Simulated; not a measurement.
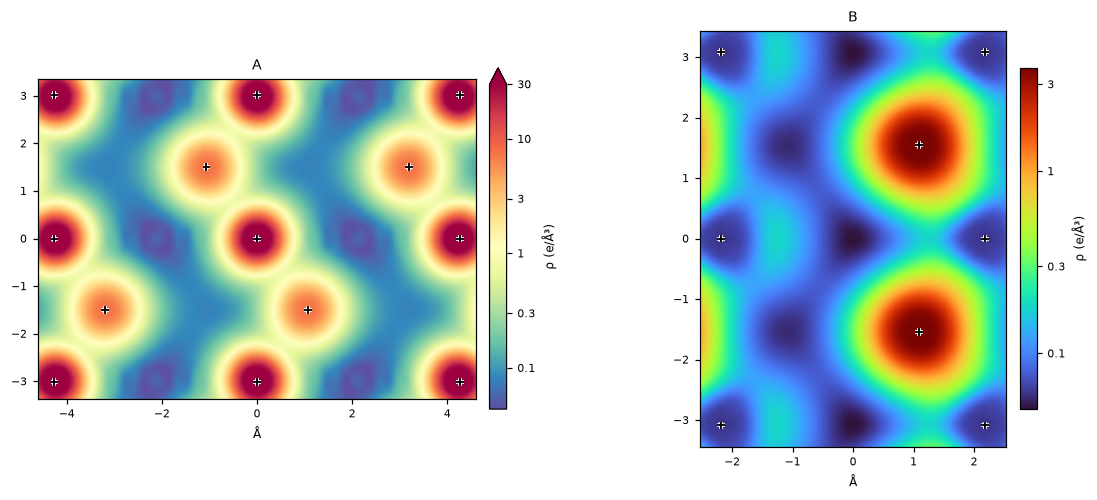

The valence electron density of 2 systems, each on a plane through atoms (crosses mark nuclei in the plane).

These are results of DFT PBE, plane waves, PAW, not measurements.

System 1: AlN, the (110) plane of the conventional cell. Space group F-43m; a cell that goes back to a database of computed crystals (as listed there, or changed since), not necessarily the ambient phase.

```
Al N
1.0
     3.08863   -1.78322    2.52186
     0.00000    3.56645    2.52186
    -3.08863   -1.78322    2.52186
Al N
4 4
Direct
  0.00000 0.00000 0.50000
  0.50000 0.50000 0.50000
  0.00000 0.50000 0.00000
  0.50000 0.00000 0.00000
  0.24991 0.24991 0.74992
  0.74991 0.74991 0.74992
  0.24991 0.74991 0.24992
  0.74991 0.24991 0.24992
```

System 2: Cu$_{2}$O, the (110) plane of the conventional cell. Space group Pn-3m; computed pressure about 3 GPa in this cell; computed without spin polarisation.

```
Cu O
1.0
     4.26000    0.00000    0.00000
     0.00000    4.26000    0.00000
     0.00000    0.00000    4.26000
Cu O
4 2
Direct
  0.25000 0.25000 0.25000
  0.25000 0.75000 0.75000
  0.75000 0.75000 0.25000
  0.75000 0.25000 0.75000
  0.00000 0.00000 0.00000
  0.50000 0.50000 0.50000
```

> Which map belongs to which system?

Panel A is system 2, Cu$_{2}$O: the plane holds Cu and O. Cu–O (1.84 Å): ρ at the midpoint is about 0.82 e/Å³. Panel B is system 1, AlN: the plane holds Al and N. Al–N (1.89 Å): ρ is about 0.68 e/Å³ halfway.

Time and hardware: of two timed runs behind this (inputs of 2 to 6 atoms), the shorter took 2.5 s of wall time and the longer 5 s, on one thread of Arm Neoverse V1 or Arm Neoverse V2. The hosts were shared with other jobs. The program was a development build.
